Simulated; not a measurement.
## ZrSe$_{2}$: single-point calculation

The run: single-point calculation of ZrSe$_{2}$ (slab, 6 atoms in the cell). Method and program: DFT PBE+D3(BJ), scalar-relativistic, plane waves, PAW, PAW set soft_1, no spin polarisation.

The structure derives from an entry of the Crystallography Open Database. Figures and captions count atoms from 1; the log counts them from 0 in places.

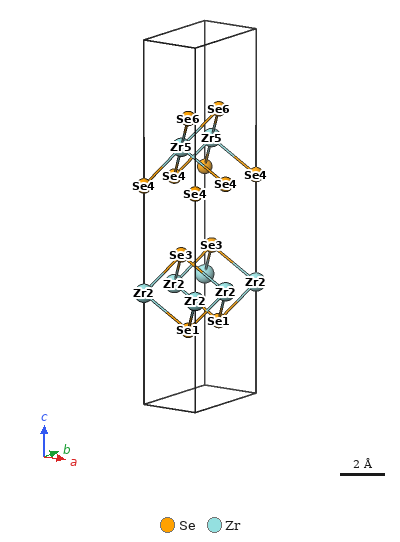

*The input geometry (ball-and-stick view of the 1 × 2 repeat of the cell, with the vacuum cut short, seen slightly off an axis; atoms are numbered from 1 in the order of the input). An atom can appear more than once, as a periodic image.*

The input
```yaml
crystal:
  lattice:
    - [3.7546299436, 0.0, 0.0]
    - [-1.8773149718, 3.251604913, 0.0]
    - [0.0, 0.0, 23.8752161931]
  atoms:
    - { symbol: Se, position: [0.6666666667, 0.3333333333, 0.1884799687] }
    - { symbol: Zr, position: [0.0, 0.0, 0.2552355547] }
    - { symbol: Se, position: [0.3333333333, 0.6666666667, 0.3219911407] }
    - { symbol: Se, position: [1.0, 0.0, 0.4614663175] }
    - { symbol: Zr, position: [0.3333333333, -0.3333333333, 0.5282219035] }
    - { symbol: Se, position: [0.6666666667, 0.3333333333, 0.5949774896] }
basis:
  ecutwfc: 420
kpoints:
  mp_grid: { grid: [9, 9, 1] }
hamiltonian:
  xc: pbe
  pseudopotentials: { kind: paw, paw: { folder: soft_1 } }
  dispersion: d3bj
scf:
  occupations: { method: gaussian, width: 0.05 }
output:
  forces: true
  eigenvalues: true
  write_density: true
  write_potential: true
  elf: true
  volumetric_format: npy
efield:
  axis: 3
  dipole_correction: true
  ramp_width: 0.04
```

Machine: 2 threads of AMD EPYC (Zen 5), 32 GiB of memory available, shared host.

Command:
```bash
dft run input.yaml --threads 2 --pin off --max-ram 6144MiB --backend cpu --events-out ev --progress --plain --runs-dir out
```

The program's output
```
Engine: dft, x86_64-unknown-linux-gnu
Pseudopotentials: kind: paw
Pseudopotential: Se, paw, valence charge 16, recommended cutoff 420 eV (normal), [file]
Pseudopotential: Zr, paw, valence charge 12, recommended cutoff 420 eV (normal), [file]
Functional definition: PBE
  parameter kappa = 0.804
  parameter beta = 0.06672455060314922
  exchange = pbe_x(kappa = kappa, mu = beta*pi^2/3)
  correlation = pbe_c(beta = beta)
Crystal: 6 atoms, lattice volume = 291.482 Å³
Basis set: ecut = 420 eV, 5719 PW (Γ), exchange–correlation on 54×54×320 points (8 copies of the dense FFT grid, shifted against one another)
Bands: 53, of which v1, the nominal top of the filled ones, is band 44 counted from 1 (43 counted from 0)
Symmetry: 6 space group operations
k-points: 12 of 81 (time reversal used)
Non-local potential: Se, projectors of the file, l = 0: 2, l = 1: 2, l = 2: 3, l = 3: 1
Non-local potential: Zr, projectors of the file, l = 0: 3, l = 1: 2, l = 2: 2, l = 3: 1
PAW form: soft (Blöchl's): semilocal exchange-correlation on the pseudo side does not see the compensation charge
PAW one-centre angular grid: Se, 590 points (default); XC on 64 Gauss nodes
PAW one-centre angular grid: Zr, 590 points (default); XC on 64 Gauss nodes
Initial density: superposition of atomic densities (neutral atoms: chi_scale 0, normalization atom)
Initial wavefunctions: pseudopotential atomic-orbital guess
Functional: x = pbe(κ = 0.804, μ = 0.2195149727645171), c = pbe(β = 0.06672455060314922)
SCF iter   1: F=—  HF=-30255.015856 eV  |F-HF|=—  |Δ(HF+E_count)|=         —  Δρ=2.74e-2  dr2=3.32e0  ethr=3.10e-3  p=-0.000 e·Å  D=-2.41e-6 V/Å  ΔV_dip=0.00 eV  dr2_dipole=4.32e-9  V_vac-E_F(+/−)=6.58/6.58 eV  ⟨swp⟩=7.2  Hψ=2430  notcnv=0
efield: sawtooth ramp at fractional position 0.8717 (placed from the atoms, in the widest stretch of the axis that holds none; the zero of the levels goes with the place), width 0.0400; the density the first Hamiltonian is built on has a dipole p = -0.000 e·Å; the dipole correction subtracts the counter field D = -2.41e-6 V/Å, which shifts the + side's vacuum level by +0.00 eV against the − side's; the planar-averaged density in the ramp window peaks in size at 4.2e-6 e/Å³
preconditioner: auto → Resta (q_TF=auto, 2.235 Å⁻¹)  ε∞=3.3  [insulator: Δε(μ)=0.875 eV  Ē_g=8.174 eV  σ=0.050 eV  W_gap=1.00  n_scr=70 (ndim 8)  ℏωp=12.3 eV  f_vac=0.463  D(μ)=0.00/eV (n_scr^D=0)  ε∞_Penn≈3.3  vacuum switching on, ρ_ref=4.8e-3 e/Å³]
SCF iter   2: F=—  HF=-30254.206811 eV  |F-HF|=—  |Δ(HF+E_count)|=   8.09e-1  Δρ=1.21e-2  dr2=6.62e-1  ethr=3.10e-3  p=0.000 e·Å  D=3.08e-5 V/Å  ΔV_dip=-0.00 eV  dr2_dipole=1.75e-8  V_vac-E_F(+/−)=6.20/6.20 eV  ⟨swp⟩=3.0  Hψ=1028  notcnv=0  defer=34
SCF iter   3: F=—  HF=-30254.106643 eV  |F-HF|=—  |Δ(HF+E_count)|=   1.00e-1  Δρ=6.18e-3  dr2=1.24e-1  ethr=7.52e-4  p=0.000 e·Å  D=1.97e-5 V/Å  ΔV_dip=-0.00 eV  dr2_dipole=2.39e-10  V_vac-E_F(+/−)=5.71/5.71 eV  ⟨swp⟩=2.1  Hψ=845  notcnv=0  defer=34
SCF iter   4: F=—  HF=-30254.098224 eV  |F-HF|=—  |Δ(HF+E_count)|=   8.42e-3  Δρ=1.69e-3  dr2=8.98e-3  ethr=1.41e-4  p=0.000 e·Å  D=1.58e-5 V/Å  ΔV_dip=-0.00 eV  dr2_dipole=4.06e-9  V_vac-E_F(+/−)=5.50/5.50 eV  ⟨swp⟩=2.4  Hψ=878  notcnv=0  defer=34
SCF iter   5: F=—  HF=-30254.100848 eV  |F-HF|=—  |Δ(HF+E_count)|=   2.62e-3  Δρ=3.92e-4  dr2=1.39e-3  ethr=1.02e-5  p=-0.000 e·Å  D=-6.70e-6 V/Å  ΔV_dip=0.00 eV  dr2_dipole=1.11e-8  V_vac-E_F(+/−)=5.40/5.40 eV  ⟨swp⟩=2.0  Hψ=776  notcnv=0  defer=34
SCF iter   6: F=—  HF=-30254.101142 eV  |F-HF|=—  |Δ(HF+E_count)|=   2.94e-4  Δρ=2.75e-4  dr2=2.13e-3  ethr=1.58e-6  p=0.000 e·Å  D=2.06e-5 V/Å  ΔV_dip=-0.00 eV  dr2_dipole=4.21e-8  V_vac-E_F(+/−)=5.36/5.36 eV  ⟨swp⟩=2.2  Hψ=775  notcnv=0  defer=34
SCF iter   7: F=—  HF=-30254.101032 eV  |F-HF|=—  |Δ(HF+E_count)|=   1.11e-4  Δρ=1.18e-4  dr2=3.29e-4  ethr=1.58e-6  p=0.000 e·Å  D=4.29e-6 V/Å  ΔV_dip=-0.00 eV  dr2_dipole=2.35e-9  V_vac-E_F(+/−)=5.36/5.36 eV  ⟨swp⟩=2.0  Hψ=695  notcnv=0  defer=34
SCF iter   8: F=—  HF=-30254.101003 eV  |F-HF|=—  |Δ(HF+E_count)|=   2.84e-5  Δρ=5.89e-5  dr2=4.75e-5  ethr=3.74e-7  p=0.000 e·Å  D=3.95e-6 V/Å  ΔV_dip=-0.00 eV  dr2_dipole=3.04e-9  V_vac-E_F(+/−)=5.36/5.36 eV  ⟨swp⟩=2.2  Hψ=731  notcnv=0  defer=34
SCF iter   9: F=—  HF=-30254.101020 eV  |F-HF|=—  |Δ(HF+E_count)|=   1.69e-5  Δρ=9.72e-6  dr2=1.05e-6  ethr=5.40e-8  p=-0.000 e·Å  D=-7.70e-6 V/Å  ΔV_dip=0.00 eV  dr2_dipole=4.80e-9  V_vac-E_F(+/−)=5.36/5.36 eV  ⟨swp⟩=2.0  Hψ=791  notcnv=0  defer=34
SCF iter  10: F=—  HF=-30254.101021 eV  |F-HF|=—  |Δ(HF+E_count)|=   2.79e-7  Δρ=2.76e-6  dr2=1.42e-7  ethr=1.20e-9  p=0.000 e·Å  D=2.56e-5 V/Å  ΔV_dip=-0.00 eV  dr2_dipole=8.37e-8  V_vac-E_F(+/−)=5.36/5.36 eV  ⟨swp⟩=2.2  Hψ=1017  notcnv=0  defer=34
SCF iter  11: F=-30254.101021 eV  HF=-30254.101021 eV  |F-HF|=3.78e-8  |Δ(HF+E_count)|=   3.98e-9  Δρ=1.44e-6  dr2=3.27e-8  ethr=1.14e-10  p=-0.000 e·Å  D=-1.40e-5 V/Å  ΔV_dip=0.00 eV  dr2_dipole=1.79e-8  V_vac-E_F(+/−)=5.36/5.36 eV  ⟨swp⟩=17.5  Hψ=4612  notcnv=0
SCF 1 converged in 11 iterations: F = -30254.101021 eV  dr2 = 3.27e-8
  greatest PAW one-centre occupation: 1.000 electrons in one spin orbital (limit 2), on the Se atom at site 2 (counted from 0), in its partial waves of l = 2
```

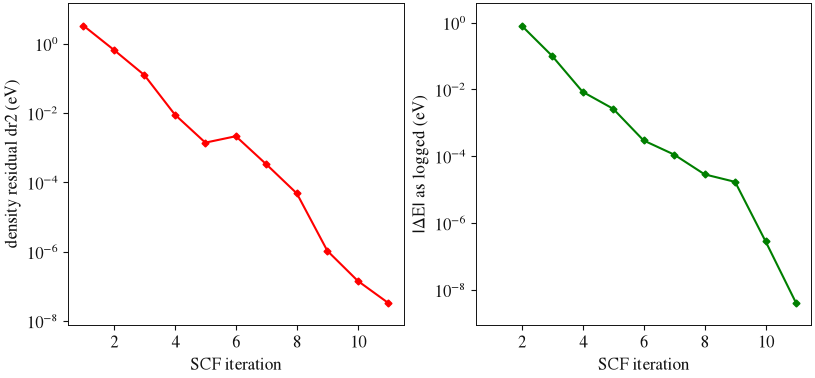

*Convergence of the self-consistent field: density residual dr2 and size of the energy change against the SCF iteration.*

The residual falls almost steadily, with no more than small rises.

```
SCF converged after 11 iterations
Free energy (F): -30254.101021 eV
Harris-Foulkes:  -30254.101021 eV  (|F-HF|=3.78e-8)
Internal energy: -30254.101020 eV  (E = F + TS)
E sigma→0 (E₀):  -30254.101020 eV
Entropy (-TS):   -0.000000 eV (-0.000 meV/atom)
Fermi energy:    2.040507 eV
Dipole field:    D = 0.000135 V/Å  (p = 0.000217 e·Å, saw-weighted, corrected)
Work function:   Φ+ = 5.3584 eV   Φ− = 5.3616 eV
Levels:          The Fermi level and band energies are counted from a zero that moves with the ramp; work functions are not
--- Per-component energies (eV) ---
  E_band       = -2394.401045
  E_kinetic    = 1074.678575
  E_local      = -66362.080980  (includes V_loc(G=0)·N_el)
  E_nonlocal   = -1272.356979
  E_hartree    = 32917.052244
  E_xc         = -651.819120
  E_vxc        = -729.508229  (∫ρ·V_xc dr)
  E_paw        = -14446.603490  (= ΣΔE_a)
  E_vpaw       = -939.235046  (= ΣTr[D̂ρ^β])
  E_aug_tail   = -0.001566  (compensation charges beyond the density's cutoff)
  E_efield     = 0.000000  (sawtooth field / dipole correction)
  E_vefield    = 0.000000  (∫n·V_field dr)
  E_ewald      = 18488.949239
  E_disp       = -1.918943  (pairwise vdW)
  E_smearing   = -0.000000  (= −TS)
  E_closure    = 0.000000  (closes the sum)
  Σ components = -30254.101021   (vs F -30254.101021, Δ=0.00e0)
--- Forces (eV/Å), atoms counted from 1 ---
  atom   1  Se     0.00000000    -0.00000000     0.00996427
  atom   2  Zr     0.00000000     0.00000000     0.03842045
  atom   3  Se     0.00000000     0.00000000     0.04488625
  atom   4  Se     0.00000000    -0.00000000    -0.04500888
  atom   5  Zr    -0.00000000    -0.00000000    -0.03826507
  atom   6  Se    -0.00000000     0.00000000    -0.01007817
  max |Σ_I F_I| component: 8.11e-5 eV/Å
--- Band table (eV; the first three rows and the last of 12) ---
  k-point 0: bands = ["-47.5659", "-47.5657", "-45.0082", "-45.0082", "-45.0082", "-45.0082", "-45.0025", "-45.0024", "-45.0007", "-45.0007", "-45.0007", "-45.0007", "-44.9916", "-44.9916", "-44.9913", "-44.9913", "-44.9849", "-44.9849", "-44.9846", "-44.9846", "-44.9844", "-44.9841", "-25.6113", "-25.6111", "-25.4957", "-25.4957", "-25.4955", "-25.4955", "-11.2226", "-11.1313", "-10.3494", "-10.2275", "-2.5355", "-2.0983", "-0.6435", "-0.6435", "-0.6253", "-0.6253", "0.2564", "1.0849", "1.8396", "1.8396", "1.8967", "1.8967", "2.9733", "2.9733", "2.9802", "2.9802", "3.4397", "3.6221", "6.3148", "6.3148", "6.3698"]
  k-point 1: bands = ["-47.5645", "-47.5644", "-45.0082", "-45.0082", "-45.0081", "-45.0081", "-45.0024", "-45.0024", "-45.0007", "-45.0007", "-45.0007", "-45.0006", "-44.9916", "-44.9915", "-44.9913", "-44.9911", "-44.9849", "-44.9848", "-44.9846", "-44.9845", "-44.9844", "-44.9840", "-25.6057", "-25.6055", "-25.5195", "-25.5194", "-25.5008", "-25.5006", "-11.1113", "-11.0215", "-10.3382", "-10.2245", "-2.3771", "-1.9545", "-1.0516", "-0.9179", "-0.5889", "-0.5653", "0.6567", "0.8883", "0.9728", "1.2852", "1.4325", "1.4922", "3.0001", "3.0435", "3.4080", "3.4350", "3.6891", "3.9477", "5.6905", "5.7964", "6.2163"]
  k-point 2: bands = ["-47.5611", "-47.5610", "-45.0082", "-45.0081", "-45.0078", "-45.0077", "-45.0023", "-45.0023", "-45.0007", "-45.0007", "-45.0005", "-45.0004", "-44.9915", "-44.9912", "-44.9911", "-44.9908", "-44.9849", "-44.9847", "-44.9846", "-44.9844", "-44.9842", "-44.9839", "-25.5924", "-25.5922", "-25.5782", "-25.5780", "-25.5137", "-25.5135", "-10.8192", "-10.7353", "-10.3034", "-10.2123", "-1.9975", "-1.6767", "-1.4842", "-1.2649", "-0.5008", "-0.4639", "-0.4601", "-0.4232", "0.9407", "0.9532", "1.0079", "1.1929", "2.6927", "2.8048", "3.9728", "4.0141", "4.0961", "4.3708", "5.3686", "5.7389", "6.1761"]
  k-point 11: bands = ["-47.5530", "-47.5528", "-45.0083", "-45.0082", "-45.0069", "-45.0068", "-45.0020", "-45.0020", "-45.0004", "-45.0004", "-45.0004", "-45.0004", "-44.9915", "-44.9912", "-44.9899", "-44.9896", "-44.9847", "-44.9846", "-44.9844", "-44.9843", "-44.9840", "-44.9836", "-25.6330", "-25.6329", "-25.6328", "-25.6327", "-25.5564", "-25.5563", "-10.0988", "-10.0987", "-10.0773", "-10.0770", "-1.7698", "-1.6787", "-1.6787", "-1.6338", "-1.6337", "-1.5726", "-0.5026", "-0.5026", "-0.3314", "-0.3202", "-0.0265", "-0.0264", "3.7761", "3.7762", "4.1951", "4.2795", "4.2797", "4.3477", "6.0326", "6.2878", "6.2880"]
```

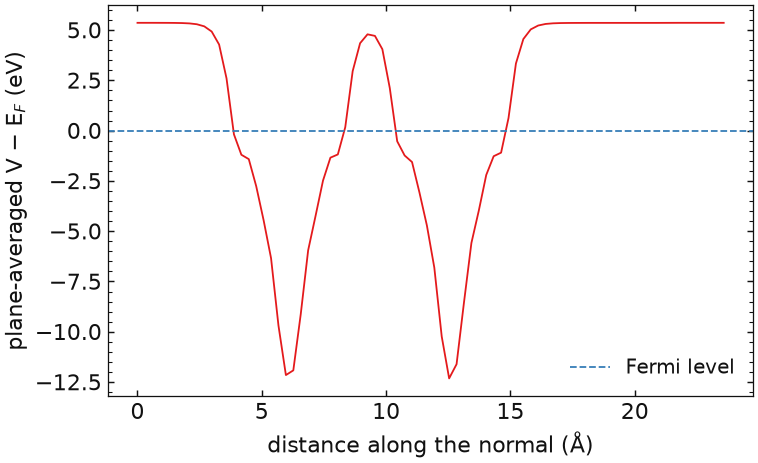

*Plane average of the electrostatic potential energy of an electron across the cell, from the Fermi level.*

The vacuum level lies 5.36 eV above the Fermi level.

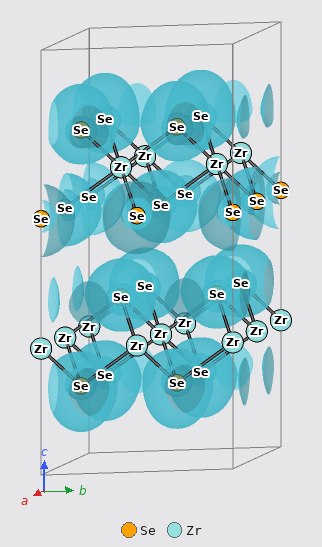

*Isosurface of the electron localisation function at 0.65 (cyan), seen slightly off an axis. Core shells and regions of very low density are left out. Sticks mark near contacts.*

Profiles from the grid: Zr–Se (2.69 Å): the ELF is about 0.45 at the midpoint. Core electrons are frozen (PAW), so the fields are smoothed inside the atomic spheres.

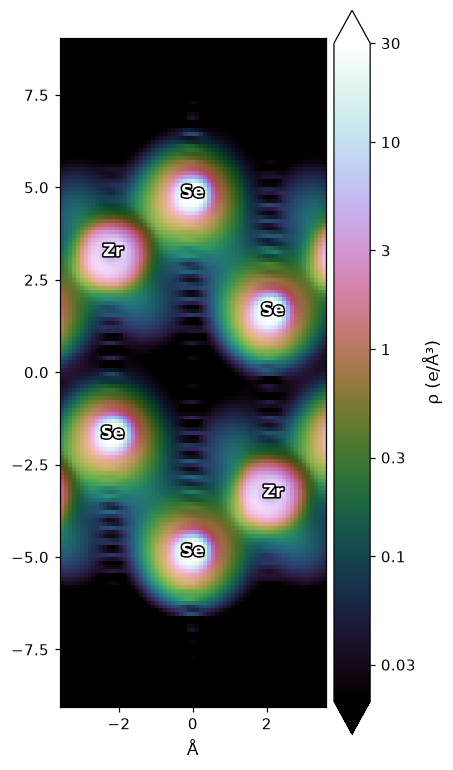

*Valence charge density (pseudo) on the (110) plane of the calculation cell, a cut from vacuum to vacuum.*

The section cuts through Se and Zr sites. Zr–Se (2.69 Å): ρ at the midpoint is about 0.39 e/Å³. The density dies away to nearly zero in the vacuum.

Summary

| quantity | value |
| --- | --- |
| outcome | converged |
| electrons treated | 88 |
| free energy | −30254.1010 eV |
| work function, top face | 5.36 eV |
| work function, bottom face | 5.36 eV |
| Fermi energy | 2.041 eV |
| gap on the k-point mesh | 0.30 eV |
| work function (upper face) | 5.36 eV |
| largest force (length of the vector) | 0.045 eV/Å |
| wall time | 4.7 s (CPU time 9.1 s) |
| peak memory | 0.63 GiB |
